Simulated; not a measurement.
# TiO: what the fields show

Input file:

```
crystal:
  lattice:
    - [4.6600817304, -2.0668824114, 0.0]
    - [4.6600817304, 2.0668824114, 0.0]
    - [-1.7566226928, 0.0, 5.5780056953]
  atoms:
    - { symbol: Ti, position: [0.008187, -0.005149, 0.496985] }
    - { symbol: Ti, position: [0.341223, 0.344153, 0.179522] }
    - { symbol: Ti, position: [0.653248, 0.660391, 0.830211] }
    - { symbol: Ti, position: [0.358526, 0.353943, 0.680795] }
    - { symbol: Ti, position: [0.641756, 0.644809, 0.334829] }
    - { symbol: O, position: [0.170835, 0.18502, 0.350153] }
    - { symbol: O, position: [0.817704, 0.827459, 0.648492] }
    - { symbol: O, position: [0.175768, 0.187718, 0.834637] }
    - { symbol: O, position: [0.822707, 0.826305, 0.170407] }
    - { symbol: O, position: [0.508484, 0.499007, 0.009651] }
hamiltonian:
  xc: pbesol
  pseudopotentials: { kind: paw }
kpoints:
  mp_grid: { grid: [7, 7, 5] }
scf:
  occupations: { method: fermi_dirac, width: 0.05 }
output:
  forces: true
  stress: true
  eigenvalues: true
  write_density: true
  write_potential: true
  elf: true
  volumetric_format: npy
```

Run with:

```sh
dft run input.yaml --threads 4 --pin off --max-ram 11264MiB --backend cpu --events-out ev --progress --plain --runs-dir out
```

Below, planes, directions and counts refer to the conventional cell (a = 4.13 Å, b = 5.10 Å, c = 5.85 Å, α = 105.94°, β = 90.00°, γ = 113.92°).

Space group P1; a structure from a database of computed crystals, not necessarily the ambient phase; changed on purpose from its base cell (atoms moved at random by about 0.05 A); not relaxed (largest force 0.9 eV/Å); computed pressure about −4 GPa in this cell.

Computed with Kohn-Sham DFT of a periodic cell, PBEsol, built-in PAW.

The density is the valence pseudo-density of a PAW calculation; it isn't the true density close to the nuclei.

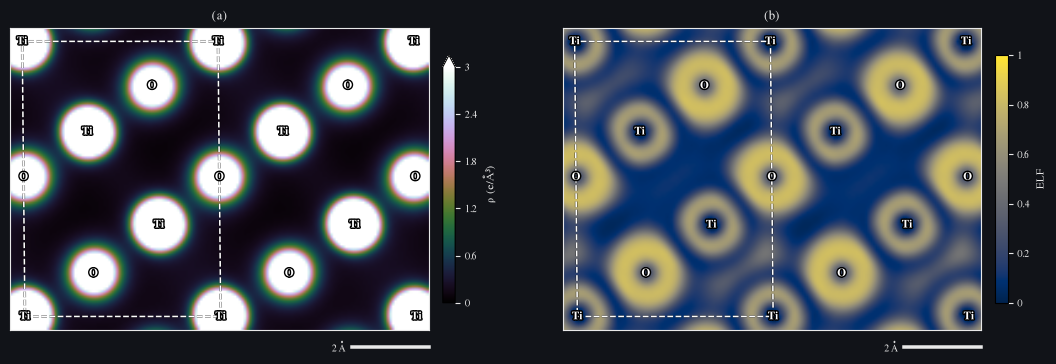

Figure 1. (a) valence charge density (pseudo); (b) electron localisation function on the (101) plane of the conventional cell.

> Describe what can be read from this map.

Atoms in the plane: Ti and O. Ti–O (2.01 Å): ρ at the midpoint is about 0.58 e/Å³; the ELF peaks at about 0.80 in the valence shell of O, 0.6 Å from its nucleus, and is about 0.15 at the midpoint (no localised pair shows between them). Ti–O (2.07 Å): ρ at the midpoint is about 0.49 e/Å³; the ELF peaks at about 0.85 in the valence shell of O, 0.6 Å from its nucleus, and is about 0.15 at the midpoint (no shared electron pair shows on this line). Ti–O (2.11 Å): ρ at the midpoint is about 0.45 e/Å³; the ELF peaks at about 0.85 in the valence shell of O, 0.6 Å from its nucleus, and is about 0.10 at the midpoint (no shared electron pair shows on this line). Between the atoms the lowest density in this plane is 0.08 e/Å³. The features right at Ti lie inside the PAW spheres, where the map follows smoothed inner orbitals and isn't to be read closely.

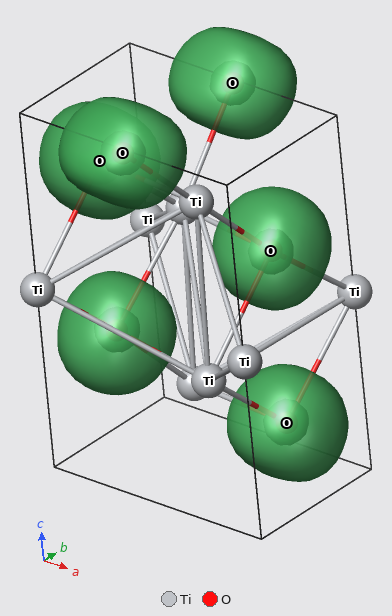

Figure 2. Isosurface of the electron localisation function at 0.65 (green), seen slightly off an axis. Only the valence region is drawn (cores and ρ < 0.01 e/Å³ removed). Sticks mark near contacts.

> What do the ELF domains correspond to?

The ELF exceeds this value in five regions wrapped around O (the valence shell of each), counted in one cell of 10 atoms. Any copies at cell faces, edges or corners count once. Along the contacts the grid gives the following. Ti–O (1.96 Å): the ELF peaks at about 0.80 in the valence shell of O, 0.6 Å from its nucleus, and is about 0.15 at the midpoint; no localised pair shows between them. Ti–Ti (2.67 Å): the ELF is about 0.25 at the midpoint: no shared electron pair shows on this line.

> Does the calculation make it a metal, or give it a gap?

It has no gap at the Fermi level in this calculation; for some compounds with open d or f shells that is a failure of the functional, or of the magnetic order tried, and not a property.

The PBEsol single point behind this (10 atoms in its input) took 34 s (wall time) on 4 threads of Arm Neoverse V2, with a peak memory of 0.8 GiB. The host was shared, and the program was a development build.
